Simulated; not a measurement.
Nb2O5: several calculations on one system

Part 1: Relaxation

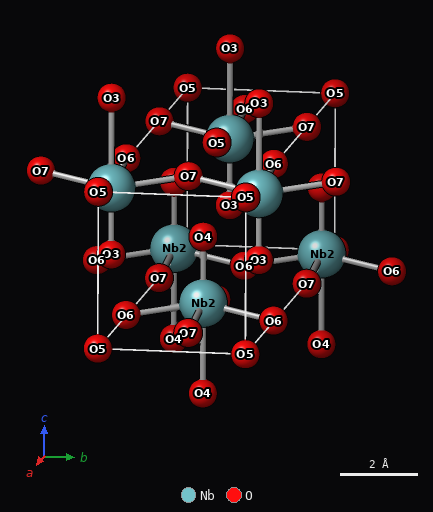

Solid Nb2O5 (set up in C2/m), before the relaxation. A ball-and-stick model of the conventional cell (2 times the calculation's cell), seen slightly off an axis. Lengths and directions refer to the drawn axes.

Case: volume × 1.10, shape and atoms relaxed.

Theory: DFT r2SCAN, scalar-relativistic, plane waves, PAW.

The input:
```yaml
crystal:
  lattice:
    - [6.5802357874, -1.9615583154, 0.0050943033]
    - [6.5802357874, 1.9615583154, 0.0050943033]
    - [-0.0565347587, 0.0, 4.1836536976]
  atoms:
    - { symbol: Nb, position: [0.85342778, 0.85342778, 0.9270830243] }
    - { symbol: Nb, position: [0.14657222, 0.14657222, 0.0729169757] }
    - { symbol: O, position: [0.8517480447, 0.8517480447, 0.5018905058] }
    - { symbol: O, position: [0.1482519553, 0.1482519553, 0.4981094942] }
    - { symbol: O, position: [0.0, 0.0, 0.0] }
    - { symbol: O, position: [0.6852114842, 0.6852114842, 0.0052821543] }
    - { symbol: O, position: [0.3147885158, 0.3147885158, 0.9947178457] }
basis:
  ecutwfc: 500
kpoints:
  mp_grid: { grid: [6, 6, 6] }
hamiltonian:
  xc: r2scan
scf:
  occupations: { method: gaussian, width: 0.02 }
output:
  forces: true
  stress: true
  eigenvalues: true
relax:
  adjacent_minimum: "off"
  f_tol: 0.01
  max_steps: 30
  cell: { stress_tol: 0.1, fix: [volume] }
```

Run as
```bash
dft run input.yaml --threads 2 --pin off --max-ram 5120MiB --backend cpu --events-out ev --progress --plain --runs-dir out
```

What does the optimiser find from here?

The largest moves relative to the cell, 0.048 Å, are those of O3 and O4. O3 goes along +c. Largest moves by element: O 0.048 Å, Nb 0.031 Å. The drawn cell changes at constant volume: a 13.160 → 12.974 Å (−1.4 %), b 3.923 → 3.890 Å (−0.9 %), c 4.184 → 4.281 Å (+2.3 %). Some distances before and after: Nb1–O3 2.405 → 2.539 Å, Nb1–O3 (another image) 1.779 → 1.741 Å, Nb1–O6 2.242 → 2.212 Å, Nb1–O5 1.949 → 1.933 Å. Among the angles between lasting bonds that change: O5–Nb1–O6 162.6° → 160.1°. The space group stays C2/m (No. 12). After 6 accepted moves (8 points after the start) the energy has fallen by 7.6 meV per atom. Largest force component: 0.88 eV/Å at the start, 0.0021 eV/Å at the end. The pressure goes from −12.67 to −8.13 GPa. The line search rejected the trial step at point 6 of the run, counted from 0. The SCF was repeated once at an unchanged geometry on a basis and grid sized afresh for the cell, which shifted the energy by less than 0.05 meV per atom at most. Cost: 97 s on 2 threads of Intel(R) Xeon(R) 6975P-C (Granite Rapids), with other jobs on the host, peak memory 0.99 GiB.

After the run, drawn alike:

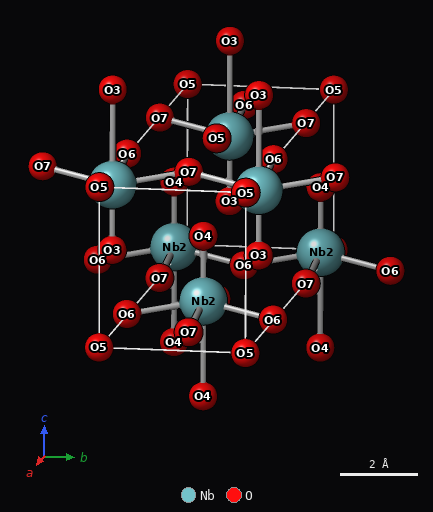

Part 2: Relaxation

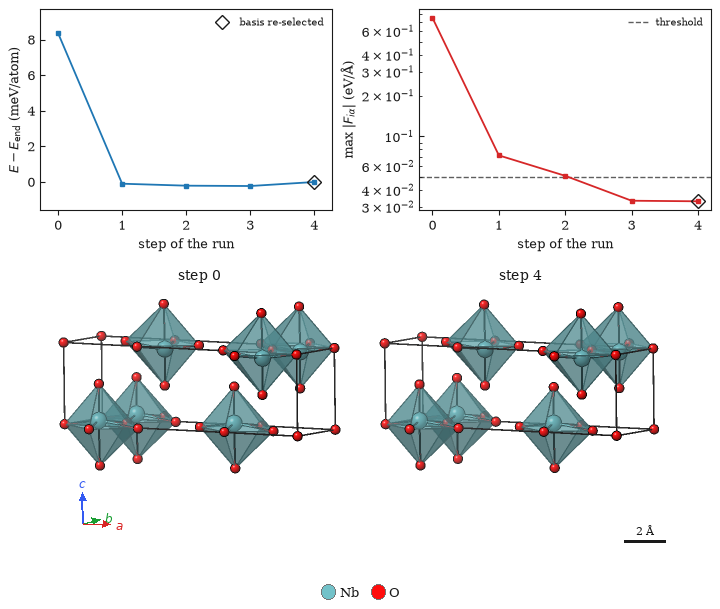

First and last geometry of a relaxation of crystalline Nb$_{2}$O$_{5}$ (set up in C2/m) (coarse preliminary run), with the history of the run. The picture is a polyhedral view of the conventional cell (2 times the calculation's cell), seen from a free direction. Lengths and directions refer to the drawn axes.

Computed with an electronic-structure code, DFT r2SCAN, scalar-relativistic, plane waves, PAW. Settings: plane-wave cutoff 500 eV; k-point mesh 6 × 6 × 6; occupations gaussian; smearing width 0.1 eV; no spin polarisation; cell and atoms relaxed; force threshold 0.05 eV/Å; at most 80 steps.

Question: What do the curves and the structures tell?

Answer: It converged. After 3 accepted moves (4 points after the start) the energy has fallen by 8.4 meV per atom. Largest force component: 0.75 eV/Å at the start, 0.033 eV/Å at the end. Pressure: −5.99 GPa at the start and −0.05 GPa at the end. The SCF was repeated once at an unchanged geometry on a basis and grid sized afresh for the cell, which shifted the energy by 0.2 meV per atom at most. The largest moves relative to the cell, 0.015 Å, are those of O atoms. By element the largest moves are O 0.015 Å, Nb 0.010 Å. The volume changes by −2.7 %, with a 13.007 → 12.898 Å (−0.8 %), b 3.859 → 3.826 Å (−0.9 %), c 4.019 → 3.978 Å (−1.0 %), β 90.8° → 90.7°. Some distances before and after: Nb–O 1.798 → 1.776 Å, Nb–O 1.921 → 1.903 Å, Nb–O 2.010 → 1.992 Å, Nb–O 2.221 → 2.203 Å. The space group stays C2/m (No. 12).

Part 3: A change

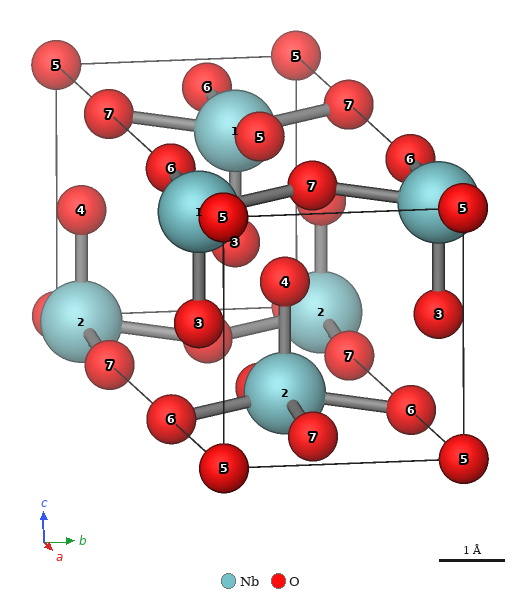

Reference structure: a crystal of Nb2O5 (set up in C2/m). A ball-and-stick model of the conventional cell (2 times the calculation's cell), seen slightly off an axis. Lengths and directions refer to the drawn axes.

Method: DFT r2SCAN, scalar-relativistic, plane waves, PAW. Settings: plane-wave cutoff 500 eV; k-point mesh 6 × 6 × 6; occupations gaussian; smearing width 0.02 eV; no spin polarisation.

The variant: The volume is changed by −3.0 %. The cell's shape and the atoms are relaxed at that volume.

### Predict the response.

It costs 6.7 meV per atom. The pressure goes from 0.0 to 5.3 GPa. The drawn cell changes as follows: a 12.895 → 12.794 Å (−0.8 %), b 3.824 → 3.790 Å (−0.9 %), c 3.983 → 3.929 Å (−1.4 %); the volume changes by −3.0 %. The largest moves relative to the cell, 0.026 Å, are those of O3 and O4. O3 goes roughly along −c. By element the largest moves are O 0.026 Å, Nb 0.002 Å. Some distances before and after: Nb–O 2.204 → 2.151 to 2.184 Å, Nb–O 1.992 → 1.973 Å, Nb–O 1.903 → 1.888 Å. The space group stays C2/m (No. 12).

Drawn alike, the variant:

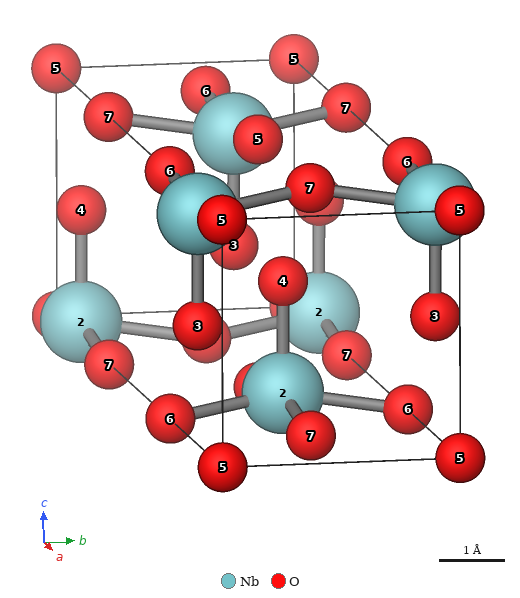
